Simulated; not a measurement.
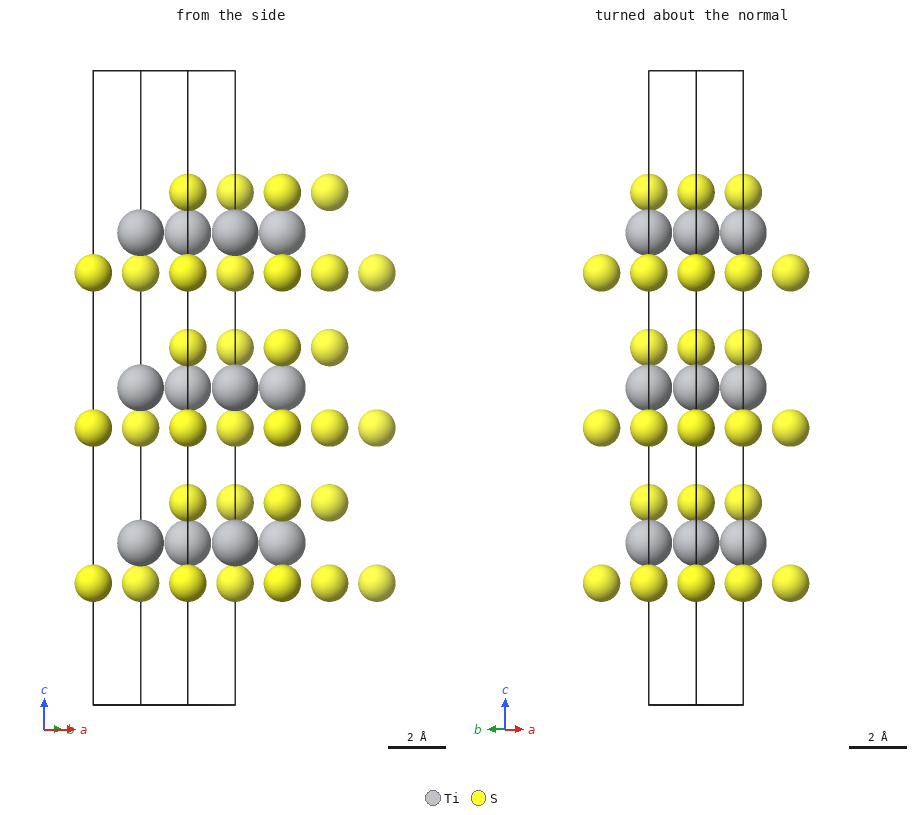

A spheres-only picture of a periodic slab, seen from the side and turned about the normal. The surface normal points up in side views; the box is the simulation cell. 2×2 cells are drawn in the plane, with atoms at the edges repeated.

The cell holds 3 Ti, 6 S.

Name the terminations.

Answer. The top face ends in S, the bottom face in S. The two faces are alike.

What height do the atoms span?

Answer. About 14 Å from the lowest to the highest atom, with about 9 Å of vacuum to the next image.

What layers make up the slab, from top to bottom?

Answer. Nine planes: S / Ti / S / S / Ti / S / S / Ti / S.

Its origin is a structure listed in the Materials Project. The crystal was then opened or pressed together across a cut. It was run through an electronic-structure code as a DFT input.

Time and hardware: the PBE+D3(BJ) single point behind this (9 atoms in its input) needed 17 s (wall time) on 2 threads of Intel Xeon 6975P-C (Granite Rapids), with a peak memory of 0.77 GiB. The host was shared with other jobs. The program was a development build.
